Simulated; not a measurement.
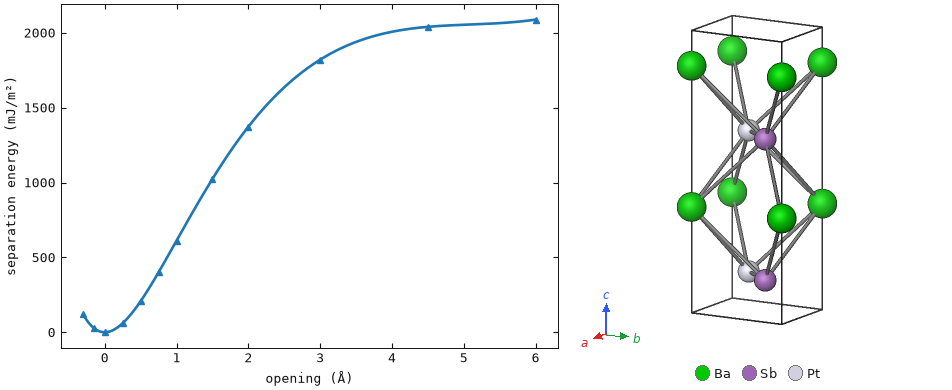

The figure shows the separation energy against opening for BaSbPt, space group P-6m2 (No. 187). The cell is drawn beside the plot.

The given structure:
```
CELL_PARAMETERS angstrom
-4.54441 0.00000 0.00000
-2.27221 -3.93558 0.00000
0.00000 0.00000 9.65191
ATOMIC_POSITIONS crystal
Ba 0.00000 0.00000 0.37500
Ba 0.00000 0.00000 0.87500
Sb 0.66667 0.66667 0.12500
Sb 0.66667 0.66667 0.62500
Pt 0.33333 0.33333 0.12500
Pt 0.33333 0.33333 0.62500
```

Calculation: rigid opening of a crystal across a plane by lengthening cell vector c along the normal, one cut a cell, unrelaxed, by plane-wave density functional theory with PAW datasets, free energies less that of the undisturbed cell; scalar-relativistic. Level: PBEsol, no spin polarisation.

wave cutoff 420 eV; k mesh 12×12×5; occupations Gaussian; smearing width 0.15 eV; k shift (0, 0, 0) (mesh steps); start relaxed; height of the cut 0 (fraction of cell vector c).

From this curve and the settings, what does the calculation give for the traction at the same points?

The traction goes from −8.69 GPa at opening −0.30 Å to 0.17 GPa at 6.00 Å, not monotonically, with a high of 8.55 GPa at 1.00 Å.

```
opening (Å)  traction (GPa)
      -0.30           -8.69
      -0.15           -3.81
       0.00            0.03
       0.25            4.47
       0.50            7.03
       0.75            8.24
       1.00            8.55
       1.50            7.74
       2.00            6.14
       3.00            2.90
       4.50            0.59
       6.00            0.17
```

Run times: 12 of the runs behind this (PBEsol single point; inputs of 6 atoms) needed 20 to 71 s of wall time each (median 31 s), on 2 threads of AMD EPYC 7B13 (Zen 3). Launch command: `dft run input.yaml --threads 2 --pin off --max-ram 5120MiB --backend cpu --events-out ev --progress --plain --runs-dir out`. The hosts were shared, so the times are rough. The program was a development build.
